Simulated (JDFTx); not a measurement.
## Run report: Zn, geometry relaxation (part 1 of 2)

- system: Zn (P6₃/mmc, 2 atoms in the cell)
- method: Kohn-Sham DFT of a periodic cell, PBE, SPMS-PBE-1.0, no spin polarisation (JDFTx 1.7.0 (patched build))

The structure derives from an entry of the Crystallography Open Database.

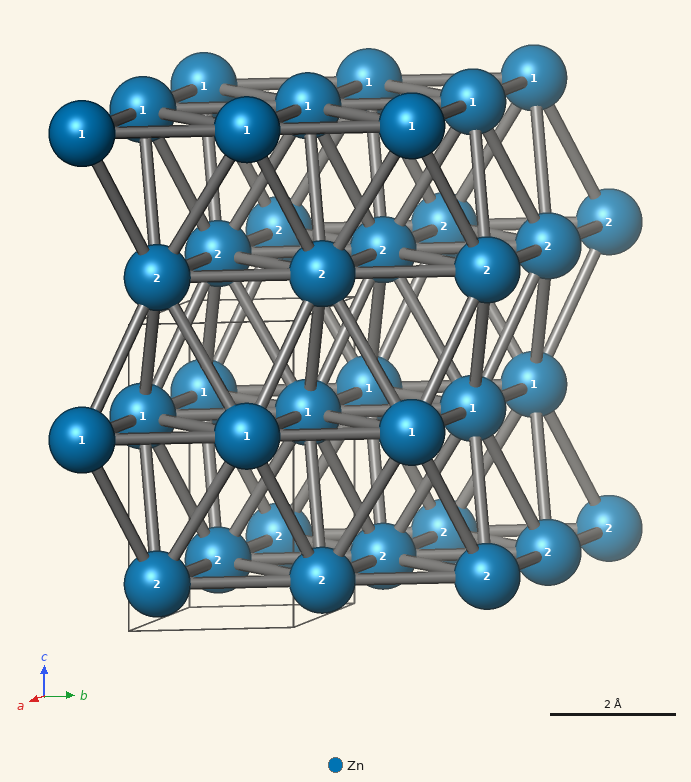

Fig. 1: The input geometry (ball-and-stick view of the cell of the calculation, repeated 3 × 3 × 2, seen slightly off an axis; atoms are numbered from 1 in the order of the input). An atom can appear more than once, as a periodic image. Near neighbours in the periodic cell (some may lie outside the picture): Zn has 12 Zn at 2.67 to 2.92 Å.

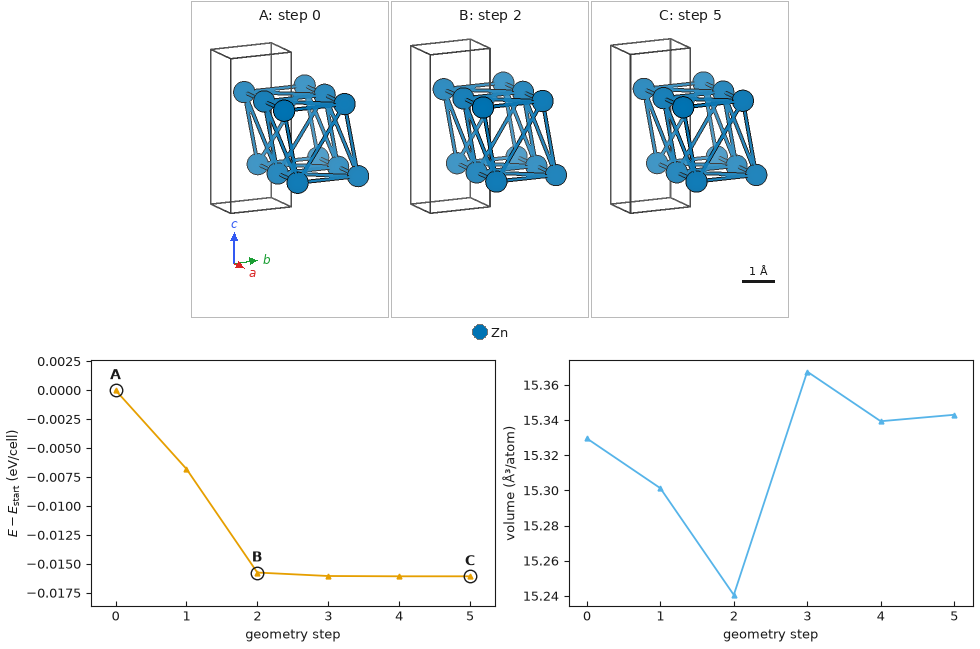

Fig. 2: Frames of the relaxation (ball-and-stick view of the cell of the calculation, repeated 3 × 2 × 1, seen slightly off an axis) above the curves, on which the letters mark them (steps are counted from 0).

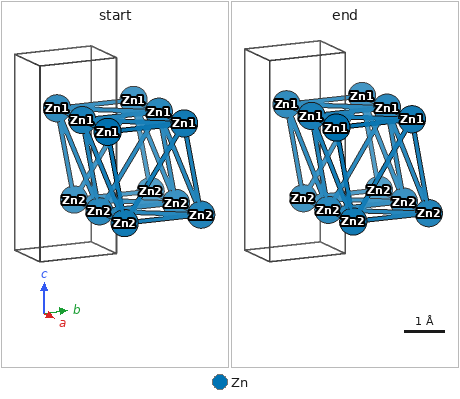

Fig. 3: Before (left) and after (right) the relaxation, at one scale (ball-and-stick view of the cell of the calculation, repeated 3 × 2 × 1, seen slightly off an axis). The atoms keep their places relative to the cell (all moves are under 0.005 Å). The drawn cell changes as follows: a = b 2.670 → 2.636 Å (−1.3 %), c 4.966 → 5.099 Å (+2.7 %); the volume changes by +0.1 %. Among the contacts that change: Zn1–Zn2 2.923 → 2.969 Å, Zn1–Zn1 2.670 → 2.636 Å. The space group stays P6_3/mmc (No. 194). After 5 geometry steps the energy has fallen by 16.1 meV per cell of the calculation. All forces vanish by symmetry, so only the cell relaxes. (Atoms are counted from 1 in the order of the input.)

These pictures come from the run below.

## Input
```
include Zn.lattice
coords-type Lattice
include Zn.ionpos

ion-species pseudo/Zn.upf
elec-cutoff 50 400
elec-ex-corr gga-PBE
kpoint-folding 6 6 3
elec-smearing Fermi 0.0018374661
elec-n-bands 27
electronic-SCF nIterations 100 energyDiffThreshold 1e-09
electronic-minimize nIterations 30 energyDiffThreshold 1e-7
forces-output-coords Cartesian
lattice-minimize nIterations 40 energyDiffThreshold 1e-6

dump-name run.$VAR
dump End Ecomponents EigStats BandEigs Kpoints Forces Stress
```

## File Zn.lattice
```
lattice \
    5.0455687528    -2.5227843764     0.0000000000 \
    0.0000000000     4.3695907164     0.0000000000 \
    0.0000000000     0.0000000000     9.3843799349
```

## File Zn.ionpos
```
ion Zn     0.6666666667     0.3333333333     0.7500000000 1
ion Zn     0.3333333333     0.6666666667     0.2500000000 1
```

Command:
```bash
jdftx -c 1 -i Zn.in -o Zn.out
```

## What the program printed
```
*************** JDFTx 1.7.0 (patched build) ***************

Input parsed successfully to the following command list (including defaults):
[... the input with its defaults ...]

---------- Setting up symmetries ----------

Found 24 point-group symmetries of the bravais lattice
Found 24 space-group symmetries with basis
Applied RMS atom displacement 2.91306e-10 bohrs to make symmetries exact.

---------- Initializing the Grid ----------
R =
[      5.04557     -2.52278            0  ]
[            0      4.36959            0  ]
[            0            0      9.38438  ]
unit cell volume = 206.898
G =
[    1.24529   0.718967         -0  ]
[          0    1.43793          0  ]
[          0         -0   0.669537  ]
Minimum fftbox size, Smin = [  48  48  88  ]
Chosen fftbox size, S = [  48  48  90  ]

---------- Initializing tighter grid for wavefunction operations ----------
R =
[      5.04557     -2.52278            0  ]
[            0      4.36959            0  ]
[            0            0      9.38438  ]
unit cell volume = 206.898
G =
[    1.24529   0.718967         -0  ]
[          0    1.43793          0  ]
[          0         -0   0.669537  ]
Minimum fftbox size, Smin = [  36  36  60  ]
Chosen fftbox size, S = [  36  36  60  ]

---------- Exchange Correlation functional ----------
Initalized PBE GGA exchange.
Initalized PBE GGA correlation.

---------- Setting up pseudopotentials ----------
Width of ionic core gaussian charges (only for fluid interactions / plotting) set to 0

Reading pseudopotential file 'pseudo/Zn.upf':
  'Zn' pseudopotential, 'PBE' functional
  Generated using ONCVPSP code by D. R. Hamann
  20 valence electrons, 4 orbitals, 6 projectors, 1001 radial grid points, with lMax = 2
    3S    l: 0   occupation:  2.0   eigenvalue: -4.749201
    3P    l: 1   occupation:  6.0   eigenvalue: -3.064985
    3D    l: 2   occupation: 10.0   eigenvalue: -0.372654
    4S    l: 0   occupation:  2.0   eigenvalue: -0.219719
  Core radius for overlap checks: 2.03 bohrs.

Initialized 1 species with 2 total atoms.

Folded 1 k-points by 6x6x3 to 108 k-points.

---------- Setting up k-points, bands, fillings ----------
Reduced to 14 k-points under symmetry.
Computing the number of bands and number of electrons
Calculating initial fillings.
nElectrons:  40.000000   nBands: 27   nStates: 14

----- Setting up reduced wavefunction bases (one per k-point) -----
average nbasis = 3494.769 , ideal nbasis = 3493.860

---------- Setting up ewald sum ----------
Optimum gaussian width for ewald sums = 2.102119 bohr.
Real space sum over 1521 unit cells with max indices [  6  6  4  ]
Reciprocal space sum over 2057 terms with max indices [  5  5  8  ]

---------- Allocating electronic variables ----------
Initializing wave functions:  linear combination of atomic orbitals
Note: number of bands (27) exceeds available atomic orbitals (20)
Zn pseudo-atom occupations:   s ( 2 2 )  p ( 6 )  d ( 10 )
	FillingsUpdate:  mu: +0.626047251  nElectrons: 40.000000
LCAOMinimize: Iter:   0  F: -390.6451996927448818  |grad|_K:  9.945e-04  alpha:  1.000e+00
	FillingsUpdate:  mu: +0.629017403  nElectrons: 40.000000
LCAOMinimize: Iter:   1  F: -390.6483069286471732  |grad|_K:  1.489e-05  alpha:  6.524e-01  linmin:  6.746e-03  cgtest: -8.826e-02
	FillingsUpdate:  mu: +0.629009682  nElectrons: 40.000000
LCAOMinimize: Iter:   2  F: -390.6483080320613226  |grad|_K:  1.309e-06  alpha:  9.862e-01  linmin:  1.139e-02  cgtest:  2.281e-02
	FillingsUpdate:  mu: +0.629005524  nElectrons: 40.000000
LCAOMinimize: Iter:   3  F: -390.6483080383960669  |grad|_K:  2.002e-07  alpha:  7.273e-01  linmin: -1.056e-04  cgtest:  2.553e-02
	FillingsUpdate:  mu: +0.629005768  nElectrons: 40.000000
LCAOMinimize: Iter:   4  F: -390.6483080385715425  |grad|_K:  5.232e-09  alpha:  8.589e-01  linmin:  8.820e-02  cgtest: -4.113e-01
LCAOMinimize: Converged (|Delta F|<1.000000e-06 for 2 iters).

--------- Lattice Minimization ---------

-------- Electronic minimization -----------
Will mix electronic density at each iteration.
	FillingsUpdate:  mu: +0.629005768  nElectrons: 40.000000
	FillingsUpdate:  mu: +0.601687365  nElectrons: 40.000000
SCF: Cycle:  0   F: -390.736116330112282   dF: -8.781e-02   |Residual|: 2.717e-02   |deigs|: 4.359e-02
	FillingsUpdate:  mu: +0.601205560  nElectrons: 40.000000
SCF: Cycle:  1   F: -390.736627914639996   dF: -5.116e-04   |Residual|: 1.421e-02   |deigs|: 3.873e-03
	FillingsUpdate:  mu: +0.600971994  nElectrons: 40.000000
SCF: Cycle:  2   F: -390.736648406008726   dF: -2.049e-05   |Residual|: 3.845e-03   |deigs|: 1.716e-03
	FillingsUpdate:  mu: +0.600944483  nElectrons: 40.000000
SCF: Cycle:  3   F: -390.736651662851727   dF: -3.257e-06   |Residual|: 2.853e-03   |deigs|: 3.731e-04
	FillingsUpdate:  mu: +0.600818844  nElectrons: 40.000000
SCF: Cycle:  4   F: -390.736655092930903   dF: -3.430e-06   |Residual|: 1.258e-03   |deigs|: 8.695e-04
	FillingsUpdate:  mu: +0.600835933  nElectrons: 40.000000
SCF: Cycle:  5   F: -390.736655746150859   dF: -6.532e-07   |Residual|: 6.498e-04   |deigs|: 1.794e-04
	FillingsUpdate:  mu: +0.600859003  nElectrons: 40.000000
SCF: Cycle:  6   F: -390.736656013685945   dF: -2.675e-07   |Residual|: 1.393e-04   |deigs|: 1.788e-04
	FillingsUpdate:  mu: +0.600858143  nElectrons: 40.000000
SCF: Cycle:  7   F: -390.736656025480897   dF: -1.179e-08   |Residual|: 2.204e-05   |deigs|: 7.807e-05
	FillingsUpdate:  mu: +0.600857216  nElectrons: 40.000000
SCF: Cycle:  8   F: -390.736656025962077   dF: -4.812e-10   |Residual|: 1.212e-05   |deigs|: 5.936e-05
	FillingsUpdate:  mu: +0.600857330  nElectrons: 40.000000
SCF: Cycle:  9   F: -390.736656026010735   dF: -4.866e-11   |Residual|: 1.458e-05   |deigs|: 4.099e-05
SCF: Converged (|Delta E|<1.000000e-09 for 2 iters).

Setting wave functions to eigenvectors of Hamiltonian
# Lattice vectors:
R =
[      5.04557     -2.52278            0  ]
[            0      4.36959            0  ]
[            0            0      9.38438  ]
unit cell volume = 206.898

# Strain tensor in Cartesian coordinates:
[            0            0            0  ]
[            0            0            0  ]
[            0            0            0  ]

# Stress tensor in Cartesian coordinates [Eh/a0^3]:
[  8.78209e-05            0            0  ]
[            0  8.78209e-05            0  ]
[            0            0 -0.000131323  ]

# Ionic positions in lattice coordinates:
ion Zn   0.666666666666667   0.333333333333333   0.750000000000000 1
ion Zn   0.333333333333333   0.666666666666667   0.250000000000000 1

# Forces in Cartesian coordinates:
force Zn  -0.000000000000000   0.000000000000000   0.000000000000000 1
force Zn  -0.000000000000000  -0.000000000000000   0.000000000000000 1

# Energy components:
   Eewald =     -245.4341886282418557
       EH =      118.5674906605516554
     Eloc =     -242.5533794554735039
      Enl =     -142.0121593606905606
      Exc =      -40.7869604946816793
 Exc_core =        3.7454349249176335
       KE =      157.7373854050662771
-------------------------------------
     Etot =     -390.7363769485520493
       TS =        0.0002790774587001
-------------------------------------
        F =     -390.7366560260107349

LatticeMinimize: Iter:   0  F: -390.736656026010735  |grad|_K:  6.323e-03

#--- Lowdin population analysis ---
# oxidation-state Zn +0.555 +0.555

-------- Electronic minimization -----------
Will mix electronic density at each iteration.
	FillingsUpdate:  mu: +0.600857330  nElectrons: 40.000000
	FillingsUpdate:  mu: +0.601063446  nElectrons: 40.000000
SCF: Cycle:  0   F: -390.736695371878113   dF: -2.252e-06   |Residual|: 1.353e-04   |deigs|: 2.107e-04
	FillingsUpdate:  mu: +0.601061084  nElectrons: 40.000000
SCF: Cycle:  1   F: -390.736695401002748   dF: -2.912e-08   |Residual|: 6.355e-05   |deigs|: 7.102e-05
	FillingsUpdate:  mu: +0.601059392  nElectrons: 40.000000
SCF: Cycle:  2   F: -390.736695403846966   dF: -2.844e-09   |Residual|: 1.566e-05   |deigs|: 1.442e-05
	FillingsUpdate:  mu: +0.601059479  nElectrons: 40.000000
SCF: Cycle:  3   F: -390.736695404323598   dF: -4.766e-10   |Residual|: 5.834e-06   |deigs|: 8.011e-06
	FillingsUpdate:  mu: +0.601059557  nElectrons: 40.000000
SCF: Cycle:  4   F: -390.736695404418128   dF: -9.453e-11   |Residual|: 1.595e-06   |deigs|: 6.770e-06
SCF: Converged (|Delta E|<1.000000e-09 for 2 iters).

Setting wave functions to eigenvectors of Hamiltonian
LatticeMinimize: 	Wolfe criterion not satisfied: alpha: 1  (E-E0)/|gdotd0|: -0.984969  gdotd/gdotd0: 0.970922 (taking cubic step)

-------- Electronic minimization -----------
Will mix electronic density at each iteration.
	FillingsUpdate:  mu: +0.601059557  nElectrons: 40.000000
	FillingsUpdate:  mu: +0.601452342  nElectrons: 40.000000
SCF: Cycle:  0   F: -390.736770611960424   dF: -8.943e-06   |Residual|: 2.524e-04   |deigs|: 2.868e-05
	FillingsUpdate:  mu: +0.601448095  nElectrons: 40.000000
SCF: Cycle:  1   F: -390.736770652941971   dF: -4.098e-08   |Residual|: 1.326e-04   |deigs|: 1.917e-05
	FillingsUpdate:  mu: +0.601444842  nElectrons: 40.000000
SCF: Cycle:  2   F: -390.736770660160857   dF: -7.219e-09   |Residual|: 2.665e-05   |deigs|: 1.030e-05
	FillingsUpdate:  mu: +0.601445658  nElectrons: 40.000000
SCF: Cycle:  3   F: -390.736770661232185   dF: -1.071e-09   |Residual|: 7.995e-06   |deigs|: 7.606e-06
	FillingsUpdate:  mu: +0.601445382  nElectrons: 40.000000
SCF: Cycle:  4   F: -390.736770661415619   dF: -1.834e-10   |Residual|: 3.566e-06   |deigs|: 1.951e-06
	FillingsUpdate:  mu: +0.601445411  nElectrons: 40.000000
SCF: Cycle:  5   F: -390.736770661451658   dF: -3.604e-11   |Residual|: 3.602e-07   |deigs|: 1.253e-06
SCF: Converged (|Delta E|<1.000000e-09 for 2 iters).

Setting wave functions to eigenvectors of Hamiltonian
LatticeMinimize: 	Wolfe criterion not satisfied: alpha: 3  (E-E0)/|gdotd0|: -2.86737  gdotd/gdotd0: 0.910719 (taking cubic step)

-------- Electronic minimization -----------
Will mix electronic density at each iteration.
	FillingsUpdate:  mu: +0.601445411  nElectrons: 40.000000
	FillingsUpdate:  mu: +0.602166634  nElectrons: 40.000000
SCF: Cycle:  0   F: -390.736905596404483   dF: -3.480e-05   |Residual|: 5.099e-04   |deigs|: 1.693e-05
	FillingsUpdate:  mu: +0.602157546  nElectrons: 40.000000
SCF: Cycle:  1   F: -390.736905717543266   dF: -1.211e-07   |Residual|: 2.722e-04   |deigs|: 3.085e-05
	FillingsUpdate:  mu: +0.602150127  nElectrons: 40.000000
SCF: Cycle:  2   F: -390.736905740365728   dF: -2.282e-08   |Residual|: 5.089e-05   |deigs|: 1.481e-05
	FillingsUpdate:  mu: +0.602151993  nElectrons: 40.000000
SCF: Cycle:  3   F: -390.736905744064359   dF: -3.699e-09   |Residual|: 1.603e-05   |deigs|: 1.470e-05
	FillingsUpdate:  mu: +0.602151493  nElectrons: 40.000000
SCF: Cycle:  4   F: -390.736905744695775   dF: -6.314e-10   |Residual|: 6.819e-06   |deigs|: 2.689e-06
	FillingsUpdate:  mu: +0.602151622  nElectrons: 40.000000
SCF: Cycle:  5   F: -390.736905744832825   dF: -1.370e-10   |Residual|: 6.841e-07   |deigs|: 1.022e-06
SCF: Converged (|Delta E|<1.000000e-09 for 2 iters).

Setting wave functions to eigenvectors of Hamiltonian
# Lattice vectors:
R =
[      5.02724     -2.51362            0  ]
[            0      4.35372            0  ]
[            0            0      9.43548  ]
unit cell volume = 206.516

# Strain tensor in Cartesian coordinates:
[  -0.00363215            0            0  ]
[            0  -0.00363215            0  ]
[            0            0   0.00544544  ]

# Stress tensor in Cartesian coordinates [Eh/a0^3]:
[  6.47464e-05            0            0  ]
[            0  6.47464e-05            0  ]
[            0            0 -0.000106928  ]

# Ionic positions in lattice coordinates:
ion Zn   0.666666666666667   0.333333333333333   0.750000000000000 1
ion Zn   0.333333333333333   0.666666666666667   0.250000000000000 1

# Forces in Cartesian coordinates:
force Zn  -0.000000000000000   0.000000000000000   0.000000000000000 1
force Zn  -0.000000000000000  -0.000000000000000   0.000000000000000 1

# Energy components:
   Eewald =     -245.4808861137691167
       EH =      118.5594705978370058
     Eloc =     -242.4993847009967851
      Enl =     -142.0108340982579591
      Exc =      -40.7878530269385777
 Exc_core =        3.7454349569192402
       KE =      157.7373613652071356
```
